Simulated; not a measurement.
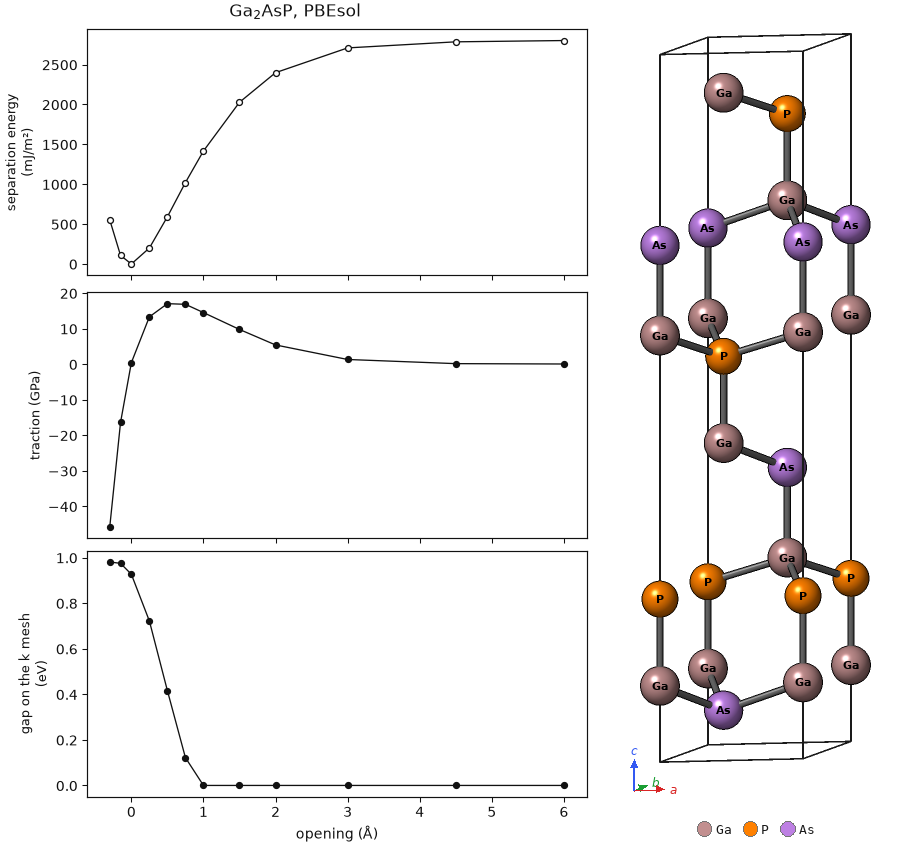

Figure. Separation energy, traction and gap on the k mesh against opening for Ga₂AsP, space group R3m (No. 160). The cell is drawn beside the plot.

The energy levels off at about 2800 mJ/m², the work of separating the two rigid halves, or 1400 mJ/m² for each new face on average. The energy rises on both sides of the starting structure, which is therefore a minimum along this path. The separation energy is 553.9 mJ/m² at opening −0.30 Å and 2801.9 mJ/m² at 6.00 Å; the lowest computed point is at opening 0.00 Å (0.0 mJ/m²), in a single well. The traction goes from −45.84 GPa at opening −0.30 Å to 0.07 GPa at 6.00 Å, not monotonically, with a high of 17.05 GPa at 0.50 Å. The gap on the k mesh is closed at 6 of the 12 points and is largest, 0.981 eV, at −0.30 Å.

How it was computed, with an electronic-structure code: rigid opening of a crystal across a plane by lengthening cell vector c along the normal, one cut a cell, unrelaxed, by plane-wave density functional theory with PAW datasets, free energies less that of the undisturbed cell; scalar-relativistic. Level: PBEsol, no spin polarisation.

| setting | value |
| --- | --- |
| wave cutoff | 420 eV |
| k mesh | 8×8×2 |
| occupations | Gaussian |
| smearing width | 0.05 eV |
| k shift | (0, 0, 0) (mesh steps) |
| start | as given |
| height of the cut | 0 (fraction of cell vector c) |

Structure:
```
CELL_PARAMETERS angstrom
-1.96511 -3.40367 0.00000
1.96511 -3.40367 0.00000
0.00000 0.00000 19.25179
ATOMIC_POSITIONS crystal
Ga 0.00000 0.00000 0.60296
Ga 0.33333 0.33333 0.93629
Ga 0.66667 0.66667 0.26962
Ga 0.00000 0.00000 0.10789
Ga 0.33333 0.33333 0.44122
Ga 0.66667 0.66667 0.77456
P 0.00000 0.00000 0.23042
P 0.33333 0.33333 0.56375
P 0.66667 0.66667 0.89709
As 0.00000 0.00000 0.73033
As 0.33333 0.33333 0.06367
As 0.66667 0.66667 0.39700
```

Caveats: gap closes along the scan on a mesh chosen for the insulator; reference crystal is not relaxed.

Run times: 12 of the runs behind this (PBEsol single point; inputs of 12 atoms) needed 25 to 59 s of wall time each (median 28 s), on 2 threads of Arm Neoverse V1. Launch command: `dft run input.yaml --threads 2 --pin off --max-ram 5120MiB --backend cpu --events-out ev --progress --plain --runs-dir out`. The hosts were shared with other jobs. The program was a development build.
